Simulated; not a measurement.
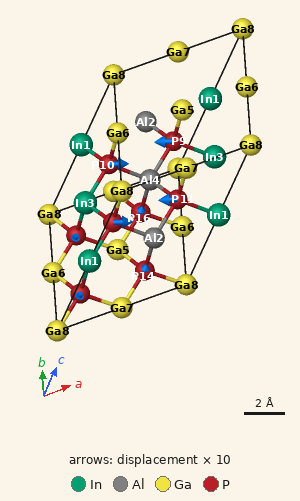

This is a relaxation of crystalline AlInGa2P4 (set up in Pm). The starting structure is drawn; blue arrows show the displacements, magnified 10 times.

A ball-and-stick model of the cell of the calculation, seen from a free direction.

Case: 2 of 4 In sites taken by Al, cell and atoms relaxed.

Theory: DFT PBEsol, scalar-relativistic, plane waves, PAW.

Input file:
```yaml
crystal:
  lattice:
    - [3.9281283309, -6.8037178478, 0.0]
    - [-3.9281283309, -6.8037178478, 0.0]
    - [0.0, -4.5358118985, -6.4317334691]
  atoms:
    - { symbol: In, position: [0.0002947312, 0.0002947312, 0.4991158064] }
    - { symbol: Al, position: [0.5002947312, 0.0002947312, 0.4991158064] }
    - { symbol: In, position: [0.0002947312, 0.5002947312, 0.4991158064] }
    - { symbol: Al, position: [0.5002947312, 0.5002947312, 0.4991158064] }
    - { symbol: Ga, position: [0.5000700919, 0.5000700919, 0.9997897242] }
    - { symbol: Ga, position: [7.00919e-05, 0.5000700919, 0.9997897242] }
    - { symbol: Ga, position: [0.5000700919, 7.00919e-05, 0.9997897242] }
    - { symbol: Ga, position: [7.00919e-05, 7.00919e-05, 0.9997897242] }
    - { symbol: P, position: [0.6221584174, 0.6221584174, 0.6335247477] }
    - { symbol: P, position: [0.1221584174, 0.6221584174, 0.6335247477] }
    - { symbol: P, position: [0.6221584174, 0.1221584174, 0.6335247477] }
    - { symbol: P, position: [0.1221584174, 0.1221584174, 0.6335247477] }
    - { symbol: P, position: [0.1274757594, 0.1274757594, 0.1175727218] }
    - { symbol: P, position: [0.6274757594, 0.1274757594, 0.1175727218] }
    - { symbol: P, position: [0.1274757594, 0.6274757594, 0.1175727218] }
    - { symbol: P, position: [0.6274757594, 0.6274757594, 0.1175727218] }
basis:
  ecutwfc: 420
kpoints:
  mp_grid: { grid: [6, 6, 4] }
hamiltonian:
  xc: pbesol
scf:
  occupations: { method: gaussian, width: 0.02 }
output:
  forces: true
  stress: true
  eigenvalues: true
relax:
  adjacent_minimum: "off"
  f_tol: 0.015
  max_steps: 60
  cell: { stress_tol: 0.15 }
```

Launched with:
```bash
dft run input.yaml --threads 2 --pin off --max-ram 5120MiB --backend cpu --events-out ev --progress --plain --runs-dir out
```

**Atoms of which element are displaced furthest, and by how much?**

Phosphorus: up to 0.10 Å, against 0.01 Å for aluminium.

**What did the optimiser do to the structure, and how much energy did it gain?**

The largest moves relative to the cell, 0.10 Å, are those of P10 and P12. P10 goes along [3 −2 1]. By element the largest moves are P 0.10 Å, Al 0.01 Å, In 0.01 Å. Ga stays in place. The volume changes by −0.1 %, with a 7.856 → 7.853 Å (0.0 %), b 7.856 → 7.852 Å (−0.1 %), c 7.870 → 7.868 Å (0.0 %). Near-neighbour distances that change, for instance: Al2–P12 2.427 → 2.343 Å, In1–P11 2.427 → 2.503 Å, In1–P10 2.427 → 2.484 Å, Al2–P11 2.427 → 2.372 Å. Among the angles between lasting bonds that change: Al4–P10–Ga6 110.9° → 114.6°, P9–Al4–P11 108.0° → 111.7°, Al2–P11–Al4 108.0° → 111.7°. The space group stays Pm (No. 6). After 3 accepted moves (4 points after the start) the energy has fallen by 21.6 meV per atom. The largest force component goes from 1.2 to 0.0065 eV/Å. Pressure: 0.34 GPa at the start and 0.00 GPa at the end. The SCF was repeated once at an unchanged geometry on a basis and grid sized afresh for the cell, which shifted the energy by less than 0.05 meV per atom at most.

Run time: the PBEsol cell relaxation behind this (16 atoms in its input) needed 8.5 min (wall time) on 2 threads of Intel Xeon Platinum 8259CL (Skylake/Cascade Lake), with a peak memory of 1.8 GiB. The host was shared, and the program was a development build.
